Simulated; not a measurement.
System LuBi (space group Fm-3m, No. 225); source of the atomic positions: the geometry relaxed with DFT PBE, scalar-relativistic, plane waves, PAW.

```
CELL_PARAMETERS angstrom
6.23635 0.00000 0.00000
0.00000 6.23635 0.00000
0.00000 0.00000 6.23635
ATOMIC_POSITIONS crystal
Lu 0.50000 0.00000 0.00000
Bi 0.00000 0.00000 0.00000
Lu 0.50000 0.50000 0.50000
Bi 0.00000 0.50000 0.50000
Lu 0.00000 0.00000 0.50000
Bi 0.50000 0.00000 0.50000
Lu 0.00000 0.50000 0.00000
Bi 0.50000 0.50000 0.00000
```

Bonds are taken as Bi–Lu below 3.5 Å; no other contact counts. Atoms with one bond or none are removed and atoms with two bonds are replaced by edges, until no such atom is left.

Derive the underlying net.

The result is a uninodal 6-connected, three-periodic net: Lu and Bi are 6-connected nodes. It is the pcu net, known from NaCl, ReO3 and the B-X framework of perovskite. It is a single net, without interpenetration.

```json
{"node": "Lu and Bi", "links": "6", "point symbol": "4^12.6^3", "coordination sequence": "6 18 38 66 102 146 198 258"}
```

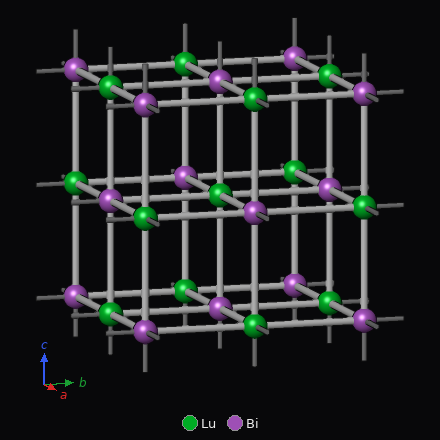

Nodes are coloured by element. Edges to nodes outside the piece are drawn as stubs.

The PBE cell relaxation behind this (2 atoms in its input) took 62 s (wall time) on one thread of Arm Neoverse V1, with a peak memory of 0.47 GiB. Launch command: `dft run input.yaml --threads 1 --pin off --max-ram 2048MiB --backend cpu --events-out ev --progress --plain --runs-dir out`. The host was shared, and the program was a development build.
